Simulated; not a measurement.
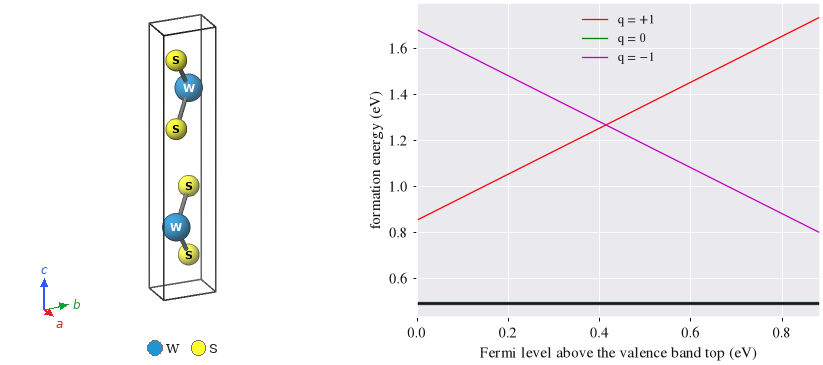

Caption: Formation energy of each charge state against the Fermi level for substitution (removed S, added Se) in WS₂. The thick line follows the lowest charge state; the axis spans the host's computed gap. The cell is drawn beside the plot.

Of the charges run, 0 is the lowest at every Fermi level in the gap, so no transition level between them lies inside it. Of the charges run, the lowest is 0 at the valence band top, 0 at mid-gap and 0 at the conduction band bottom, 0.88 eV higher. With the Fermi level at mid-gap the formation energy is 0.5 eV against the elements' standard states.

Method: charge states of a point defect in a periodic supercell, each relaxed, energies over the elements' standard states with the Fermi level at the host's valence band top, point-charge and potential alignment terms added, no band filling term, levels over that top; plane waves with PAW datasets; energies extrapolated to zero smearing. Level: PBE with D3(BJ), allowed.

- host atoms in supercell: 42
- wave cutoff: 420 eV
- k mesh: 2×2×2
- occupations: Gaussian
- smearing width: 0.01 eV
- k shift: (0, 0, 0) (mesh steps)
- start displacement: 0 Å
- defect kind: substitution
- removed element: S
- added element: Se
- defect place: (0.3333, 0.6667, 0.1203) (fraction of the host cell vector)
- host gap: 0.884 eV
- static dielectric xx yy zz: (14.17, 14.17, 6.65)

Cell as given: a = 3.154 Å, b = 3.154 Å, c = 12.145 Å, α = 90.00°, β = 90.00°, γ = 120.00°; 6 atoms.

Caveats: charged cell in a neutralising background; coarse k mesh; fractional moment from partly filled bands; narrow smearing for a metal; potential alignment in doubt; small supercell; starting moments lost; symmetry that the supercell leaves at the site kept.

Wall-clock times with 42 atoms in the input: PBE+D3(BJ) single point, 20 s on 4 threads of Arm Neoverse V1; PBE+D3(BJ) relaxation (3 runs), 3.3 to 9.3 min each on 4 threads of Arm Neoverse N1. Launch command: `dft run input.yaml --threads 4 --pin off --max-ram 6144MiB --backend cpu --events-out ev --progress --plain --runs-dir out`. This isn't a like-for-like benchmark. The machines were shared, so the times are rough. The program was a development build.
